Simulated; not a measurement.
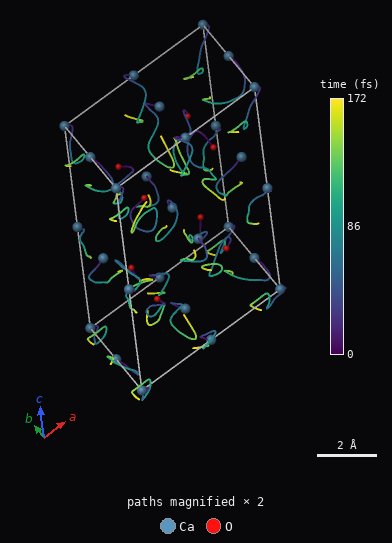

Molecular dynamics of a 16-atom cell of CaO (set up in Fm-3m), 172 fs long. Lines trace each atom's path, coloured by time; spheres stand at the starting positions. The excursions are magnified 2 times. Seen slightly off an axis in the reduced simulation cell.

All numbers below come from DFT PBE, scalar-relativistic, plane waves, PAW. Set-up: plane-wave cutoff 420 eV; k-point mesh 2 × 2 × 2; Fermi-Dirac smearing 0.155 eV; volume 1.06 times that of the reference cell; Langevin thermostat and barostat (NPT); set temperature 1800 K; time step 2 fs; friction 0.005 per fs; target pressure 10 GPa.

Q: What do the traces tell about the motion?

A: Root-mean-square distances from the starting positions over the second half, with the common drift of all atoms taken out: O 0.23 Å, Ca 0.19 Å. That is small against the typical shortest distance between atoms in the first frame, about 2.5 Å: the atoms vibrate about their sites and the arrangement holds. Over the second half the temperature averages 1642 K (spread ±133 K). The potential energy in the second half lies on average 222 meV per atom above the first frame. The mean pressure there is 22.6 GPa. The volume ends −16.5 % from the start.

The run took 95 s on 4 threads of Intel(R) Xeon(R) 6975P-C (Granite Rapids), with other jobs on the host, peak memory 0.75 GiB.
